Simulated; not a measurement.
**Geometry relaxation, with input and output: Ru (part 2 of 2)**

Continued. System: Ru (slab, 9 atoms in the cell). Method: DFT PBE, scalar-relativistic, plane waves, PAW, no spin polarisation; cutoff 420 eV, 6×6×1 k-mesh, Gaussian smearing of 0.1 eV. The structure derives from an entry of the Crystallography Open Database. The input holds or restrains some coordinates.

Geometry of the input (Å; fractional positions):
```
4.7112  0.0000  0.0000
-2.3556  4.0800  0.0000
0.0000  0.0000  21.2968
Ru 0.3333  0.3333  0.3991
Ru 0.6667  0.0000  0.3991
Ru -0.0000  0.6667  0.3991
Ru 0.6667  0.6667  0.5000
Ru -0.0000  0.3333  0.5000
Ru 0.3333  0.0000  0.5000
Ru 0.3333  0.3333  0.6009
Ru 0.6667  0.0000  0.6009
Ru -0.0000  0.6667  0.6009
```

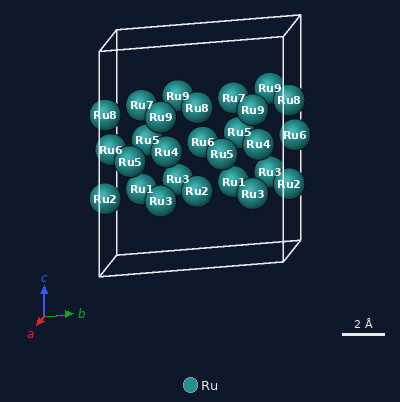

**Figure 1.** The geometry at step 3 of the log (spheres-only view of the 1 × 2 repeat of the cell, with the vacuum cut short, seen slightly off an axis; atoms are numbered from 1 in the order of the input).

```
WARN: The input density's exchange-correlation potential varies sharply where the density is thin. Do not read a vacuum level from v_tot or v_xc, or from such a field of the output density. On a cell that repeats whose density bears no net charge and no dipole along the vacuum's axis use v_es (v_loc + v_h of the components); under efield.dipole_correction with no amplitude use v_es + v_field, which holds any external_charges[].barrier, or the levels of the report's work_function block, which leave it out; under a non-zero efield.amplitude the vacuum is tilted and has no level; on a cell that repeats and bears such a dipole with no correction it is tilted too, and efield.dipole_correction with no amplitude gives each side of its ramp a level where efield: is served; in a cell that repeats whose density bears a net charge (total_charge, or a fill off its count) it is curved and has none; of a slab under crystal.periodic whose density bears no net charge use v_es, which has a level on each side, short of where the two are joined; of another it falls or rises all the way out and has none; of a slab beside external_charges read slab_vacuum_level instead, which it has where they leave it neutral. The grid or the basis barely resolves most such structure, and the values can differ between equally converged runs; as a rule a tighter scf.convergence.dr2_threshold does not remove it. Where the density itself ripples (under the LDA too) a higher basis.ecutwfc lessens it. The files hold the spikes' plane waves up to the density's cutoff. Files: v_tot and the like, and their columns of v_z.tsv (output.write_potential); v_xc and the like, and their columns of v_comp_z.tsv (output.write_potential_components); where files of the output density stand in their place, no point of their own thin density is over the threshold below, and this is of outcome.potential() and, of a run that writes arrays (npy), the arrays of these names. Measured: with its Gaussian average of σ = 0.25 Å subtracted twice, the exchange-correlation potential is over 0.1 eV at 3 of the grid points where the equally averaged density (valence and model cores) is under 1e-3 e/Å³, and 0.111 eV at the most among them, at an averaged density of 5.5e-7 e/Å³. See output.write_potential in the manual, Limitations
SCF converged after 7 iterations
Free energy (F): -52902.114591 eV
Harris-Foulkes:  -52902.114591 eV  (|F-HF|=2.81e-8)
Internal energy: -52902.066903 eV  (E = F + TS)
E sigma→0 (E₀):  -52902.090747 eV
Entropy (-TS):   -0.047689 eV (-5.299 meV/atom)
Fermi energy:    3.634758 eV
Dipole field:    D = -0.000025 V/Å  (p = -0.000055 e·Å, saw-weighted, corrected)
Work function:   Φ+ = 4.9592 eV   Φ− = 4.9586 eV
Levels:          The Fermi level and band energies are counted from a zero that moves with the ramp; work functions are not
--- Per-component energies (eV) ---
  E_band       = -3320.394402
  E_kinetic    = 4618.283779
  E_local      = -190089.146492  (includes V_loc(G=0)·N_el)
  E_nonlocal   = 3093.472822
  E_hartree    = 91598.047265
  E_xc         = -1705.876848
  E_vxc        = -2140.401436  (∫ρ·V_xc dr)
  E_paw        = -31148.739349  (= ΣΔE_a)
  E_vpaw       = -1998.707989  (= ΣTr[D̂ρ^β])
  E_aug_tail   = -0.001642  (compensation charges beyond the density's cutoff)
  E_efield     = 0.000000  (sawtooth field / dipole correction)
  E_vefield    = -0.000278  (∫n·V_field dr)
  E_ewald      = 70731.893562
  E_smearing   = -0.047689  (= −TS)
  E_closure    = 0.000000  (closes the sum)
  Σ components = -52902.114591   (vs F -52902.114591, Δ=0.00e0)
--- Forces (eV/Å), atoms counted from 1 ---
  atom   1  Ru    -0.00000000    -0.00000000     0.00100680
  atom   2  Ru    -0.00000000    -0.00000000     0.00100680
  atom   3  Ru    -0.00000000     0.00000000     0.00100680
  atom   4  Ru    -0.00000000    -0.00000000    -0.00044821
  atom   5  Ru    -0.00000000     0.00000000    -0.00044821
  atom   6  Ru    -0.00000000     0.00000000    -0.00044821
  atom   7  Ru    -0.00000000    -0.00000000    -0.00054378
  atom   8  Ru    -0.00000000     0.00000000    -0.00054378
  atom   9  Ru    -0.00000000    -0.00000000    -0.00054378
  max |Σ_I F_I| component: 4.44e-5 eV/Å
--- Band table (eV; the first three rows and the last of 7) ---
  k-point 0: bands = ["-69.7940", "-69.6693", "-69.6693", "-69.1347", "-69.1212", "-69.0231", "-69.0231", "-69.0229", "-69.0229", "-40.0594", "-39.9584", "-39.9584", "-39.8940", "-39.8940", "-39.8351", "-39.8351", "-39.3756", "-39.3756", "-39.2024", "-39.2024", "-39.1997", "-39.1997", "-39.1887", "-39.1592", "-39.1592", "-39.0771", "-39.0771", "-39.0616", "-39.0616", "-38.9736", "-38.9736", "-38.9260", "-38.7106", "-38.7106", "-38.7010", "-38.7010", "-3.6649", "-2.3920", "-1.9629", "-1.6229", "-1.6229", "-0.9602", "-0.9602", "-0.5647", "-0.5647", "-0.4672", "-0.4672", "-0.3816", "-0.3816", "0.6416", "0.6416", "1.0893", "1.0893", "1.1114", "1.1114", "1.2422", "1.3671", "1.4406", "1.4406", "1.4719", "1.4719", "1.5008", "1.5008", "1.5036", "1.5036", "1.7648", "1.7648", "2.6237", "2.6237", "2.8895", "2.8895", "3.2704", "4.1468", "4.1468", "4.1617", "4.1617", "4.2377", "4.2377", "4.2452", "4.2452", "4.7676", "4.7676", "4.7984", "4.7984", "4.8421", "8.2982", "8.6031"]
  k-point 1: bands = ["-69.7843", "-69.6753", "-69.6732", "-69.1259", "-69.1135", "-69.0283", "-69.0277", "-69.0265", "-69.0262", "-40.0445", "-40.0401", "-40.0125", "-39.8517", "-39.8501", "-39.7899", "-39.7716", "-39.4646", "-39.3928", "-39.2916", "-39.2599", "-39.2182", "-39.2040", "-39.1538", "-39.0810", "-39.0763", "-39.0553", "-39.0388", "-39.0020", "-39.0019", "-38.9820", "-38.9806", "-38.9425", "-38.7641", "-38.7601", "-38.7260", "-38.7151", "-3.3417", "-2.1300", "-1.7774", "-1.6592", "-1.6423", "-1.3190", "-1.1421", "-1.1289", "-0.8427", "-0.4001", "-0.2958", "-0.2106", "0.0663", "0.3139", "0.3616", "0.5942", "0.7069", "0.8905", "1.1511", "1.2093", "1.3338", "1.3958", "1.4479", "1.5069", "1.5270", "1.6186", "1.7284", "1.8320", "1.8911", "2.0245", "2.4469", "2.4896", "2.6724", "2.6947", "2.8365", "2.9004", "3.6287", "3.8904", "4.0286", "4.1646", "4.1922", "4.2243", "4.4374", "4.5522", "4.8427", "4.8611", "5.0136", "5.1244", "6.4381", "8.5573", "8.7151"]
  k-point 2: bands = ["-69.7585", "-69.6947", "-69.6801", "-69.1027", "-69.0931", "-69.0456", "-69.0430", "-69.0326", "-69.0316", "-40.1210", "-39.9898", "-39.9822", "-39.8830", "-39.8823", "-39.6589", "-39.6503", "-39.6245", "-39.4467", "-39.3686", "-39.2545", "-39.2319", "-39.1916", "-39.1031", "-39.0481", "-39.0268", "-39.0093", "-39.0067", "-38.9999", "-38.9345", "-38.9212", "-38.9190", "-38.9175", "-38.9057", "-38.8641", "-38.7705", "-38.7589", "-2.5124", "-2.1635", "-2.0829", "-1.5708", "-1.5420", "-1.5132", "-1.3628", "-0.9452", "-0.8958", "-0.5554", "-0.5142", "-0.1724", "-0.1142", "-0.0922", "-0.0066", "0.3038", "0.5646", "0.7900", "1.0568", "1.1780", "1.3296", "1.3344", "1.3880", "1.5978", "1.6033", "1.7130", "1.7298", "1.9282", "2.2710", "2.3975", "2.5948", "2.6746", "2.8418", "2.9888", "3.1263", "3.3755", "3.6417", "3.7930", "4.0172", "4.0940", "4.4636", "4.5605", "4.6935", "4.7069", "4.9777", "5.0049", "5.2807", "5.9246", "6.3965", "7.1464", "7.6574"]
  k-point 6: bands = ["-69.7112", "-69.7112", "-69.7112", "-69.0604", "-69.0604", "-69.0604", "-69.0559", "-69.0559", "-69.0559", "-39.9731", "-39.9731", "-39.9731", "-39.9144", "-39.9144", "-39.9144", "-39.5131", "-39.5131", "-39.5131", "-39.2331", "-39.2331", "-39.2331", "-39.1936", "-39.1936", "-39.1936", "-39.0376", "-39.0376", "-39.0376", "-38.9732", "-38.9732", "-38.9732", "-38.8366", "-38.8366", "-38.8366", "-38.8150", "-38.8150", "-38.8150", "-2.1937", "-2.1937", "-2.1937", "-1.6857", "-1.6857", "-1.6857", "-1.4800", "-1.4800", "-1.4800", "-0.4201", "-0.4201", "-0.4201", "-0.1672", "-0.1672", "-0.1672", "1.1073", "1.1073", "1.1073", "1.1088", "1.1088", "1.1088", "1.3873", "1.3873", "1.3873", "2.4893", "2.4893", "2.4893", "2.6907", "2.6907", "2.6907", "2.8486", "2.8486", "2.8486", "3.9104", "3.9104", "3.9104", "4.0297", "4.0297", "4.0297", "4.1501", "4.1501", "4.1501", "4.4608", "4.4608", "4.4608", "4.7259", "4.7259", "4.7259", "5.1674", "5.1674", "5.1674"]
--- Relaxed structure (4 steps of the walk, 4 accepted, 0 SCFs on fresh bases) ---
  F+E_penalty+E_count = -52902.11459150 eV   max|allowed force component| = 5.438e-4 eV/Å
  atoms:
    - { symbol: Ru, position: [0.33333333333333326, 0.3333333333333333, 0.39912156640000007] }
    - { symbol: Ru, position: [0.6666666666666666, 0.0, 0.39912156640000007] }
    - { symbol: Ru, position: [0.0, 0.6666666666666666, 0.39912156640000007] }
    - { symbol: Ru, position: [0.6666666666666665, 0.6666666666666666, 0.49630780248959866] }
    - { symbol: Ru, position: [0.0, 0.3333333333333333, 0.49630780248959866] }
    - { symbol: Ru, position: [0.3333333333333333, 6.176665648050262e-19, 0.49630780248959866] }
    - { symbol: Ru, position: [0.33333333333333326, 0.3333333333333333, 0.593491894992672] }
    - { symbol: Ru, position: [0.6666666666666666, 1.235691729369259e-18, 0.593491894992672] }
    - { symbol: Ru, position: [0.0, 0.6666666666666666, 0.593491894992672] }
```

### Trajectory as extended XYZ (Å, eV, eV/Å), 4 frames, from step=1 to step=4
```
9
Lattice="4.7112 0.0000 0.0000 -2.3556 4.0800 0.0000 0.0000 0.0000 21.2968" Properties=species:S:1:pos:R:3:forces:R:3 step=1 energy=-52901.88061
Ru    0.7852    1.3600    8.5000    0.0000   0.0000   0.9457
Ru    3.1408    0.0000    8.5000    0.0000   0.0000   0.9457
Ru   -1.5704    2.7200    8.5000    0.0000   0.0000   0.9457
Ru    1.5704    2.7200   10.6484    0.0000   0.0000   0.0000
Ru   -0.7852    1.3600   10.6484    0.0000   0.0000   0.0000
Ru    1.5704    0.0000   10.6484    0.0000   0.0000   0.0000
Ru    0.7852    1.3600   12.7968    0.0000   0.0000  -0.9457
Ru    3.1408    0.0000   12.7968    0.0000   0.0000  -0.9457
Ru   -1.5704    2.7200   12.7968    0.0000   0.0000  -0.9457
9
Lattice="4.7112 0.0000 0.0000 -2.3556 4.0800 0.0000 0.0000 0.0000 21.2968" Properties=species:S:1:pos:R:3:forces:R:3 step=2 energy=-52902.09320
Ru    0.7852    1.3600    8.5000    0.0000   0.0000  -0.1392
Ru    3.1408    0.0000    8.5000    0.0000   0.0000  -0.1392
Ru   -1.5704    2.7200    8.5000    0.0000   0.0000  -0.1392
Ru    1.5704    2.7200   10.5633    0.0000   0.0000  -0.2789
Ru   -0.7852    1.3600   10.5633    0.0000   0.0000  -0.2789
Ru    1.5704    0.0000   10.5633    0.0000   0.0000  -0.2789
Ru    0.7852    1.3600   12.6005    0.0000   0.0000   0.4182
Ru    3.1408    0.0000   12.6005    0.0000   0.0000   0.4182
Ru   -1.5704    2.7200   12.6005    0.0000   0.0000   0.4182
9
Lattice="4.7112 0.0000 0.0000 -2.3556 4.0800 0.0000 0.0000 0.0000 21.2968" Properties=species:S:1:pos:R:3:forces:R:3 step=3 energy=-52902.11424
Ru    0.7852    1.3600    8.5000    0.0000   0.0000   0.0264
Ru    3.1408    0.0000    8.5000    0.0000   0.0000   0.0264
Ru   -1.5704    2.7200    8.5000    0.0000   0.0000   0.0264
Ru    1.5704    2.7200   10.5726    0.0000   0.0000  -0.0668
Ru   -0.7852    1.3600   10.5726    0.0000   0.0000  -0.0668
Ru    1.5704    0.0000   10.5726    0.0000   0.0000  -0.0668
Ru    0.7852    1.3600   12.6384    0.0000   0.0000   0.0407
Ru    3.1408    0.0000   12.6384    0.0000   0.0000   0.0407
Ru   -1.5704    2.7200   12.6384    0.0000   0.0000   0.0407
9
Lattice="4.7112 0.0000 0.0000 -2.3556 4.0800 0.0000 0.0000 0.0000 21.2968" Properties=species:S:1:pos:R:3:forces:R:3 step=4 energy=-52902.11459
Ru    0.7852    1.3600    8.5000    0.0000   0.0000   0.0010
Ru    3.1408    0.0000    8.5000    0.0000   0.0000   0.0010
Ru   -1.5704    2.7200    8.5000    0.0000   0.0000   0.0010
Ru    1.5704    2.7200   10.5698    0.0000   0.0000  -0.0004
Ru   -0.7852    1.3600   10.5698    0.0000   0.0000  -0.0004
Ru    1.5704    0.0000   10.5698    0.0000   0.0000  -0.0004
Ru    0.7852    1.3600   12.6395    0.0000   0.0000  -0.0005
Ru    3.1408    0.0000   12.6395    0.0000   0.0000  -0.0005
Ru   -1.5704    2.7200   12.6395    0.0000   0.0000  -0.0005
```

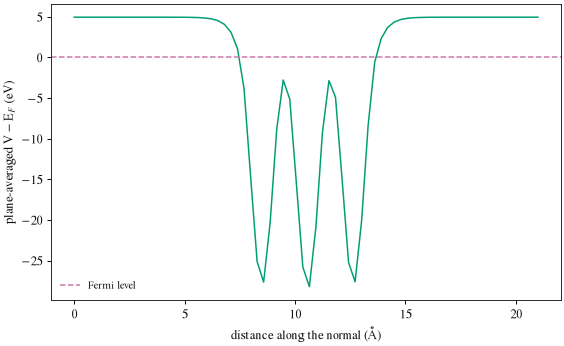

**Figure 2.** Plane average of the electrostatic potential energy of an electron across the cell, from the Fermi level. The vacuum level lies 4.96 eV above the Fermi level.

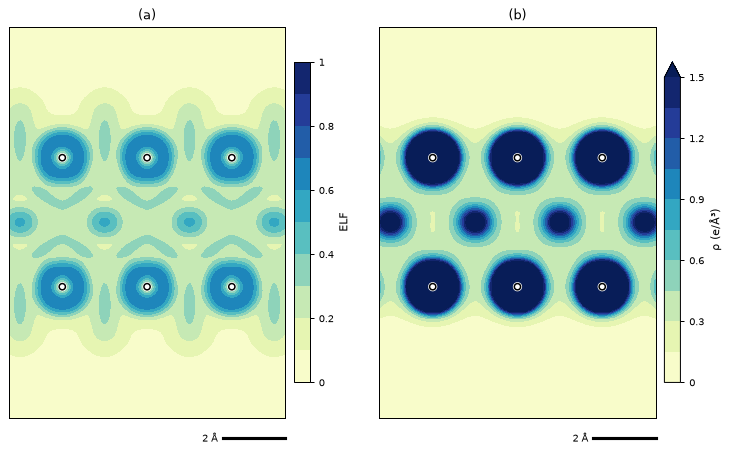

**Figure 3.** (a) electron localisation function; (b) valence charge density (pseudo) on the (110) plane of the calculation cell, a cut from vacuum to vacuum. Circles mark the nuclei in the plane (Ru). Ru–Ru (2.72 Å): ρ is about 0.37 e/Å³ halfway; the ELF is about 0.30 at the midpoint; no shared electron pair. The density dies away to nearly zero in the vacuum. The strong features right at Ru lie inside the PAW spheres (semicore, d or f shells) and say nothing about bonding. The plotted fields are those of the smooth pseudo-waves, so they aren't physical inside the PAW spheres.

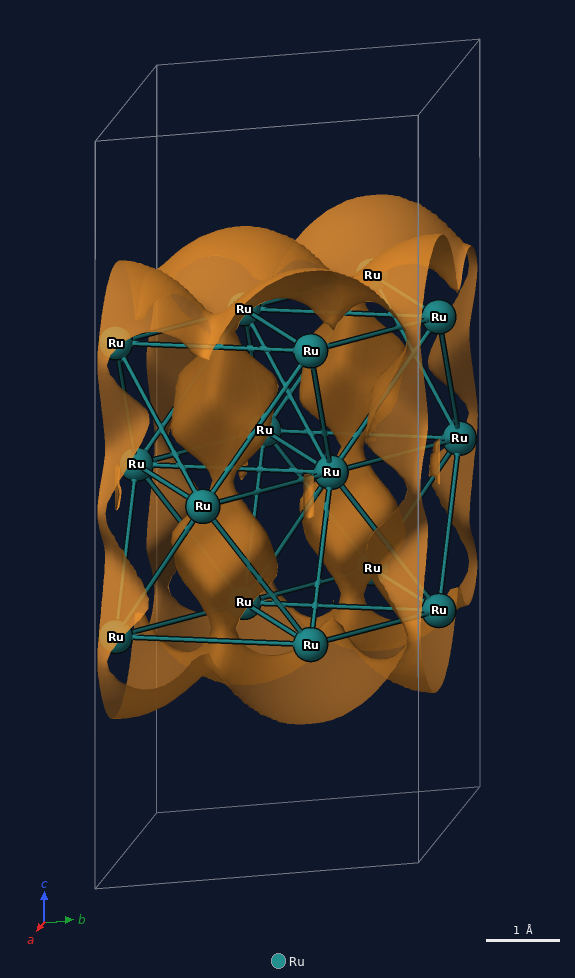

**Figure 4.** Isosurface of the valence pseudo-density at 0.3 e/Å³ (orange), seen slightly off an axis. Sticks mark near contacts. At this value the density is joined into sheets; it holds about 95 % of the electrons treated as valence (semicore included). On the grid the lowest density along these lines, outside the cores, is 0.48 e/Å³ (Ru–Ru, 2.60 Å) and 0.38 e/Å³ (Ru–Ru, 2.72 Å).

Timing: a run of the PBE relaxation behind this (9 atoms in its input) took 84 s (wall time) on 2 threads of Intel Xeon at 2.5 GHz (Skylake/Cascade Lake), with a peak memory of 0.79 GiB. Launch command: `dft run input.yaml --threads 2 --pin off --max-ram 5120MiB --backend cpu --events-out ev --progress --plain --runs-dir out`. The host was shared with other jobs. The program was a development build.
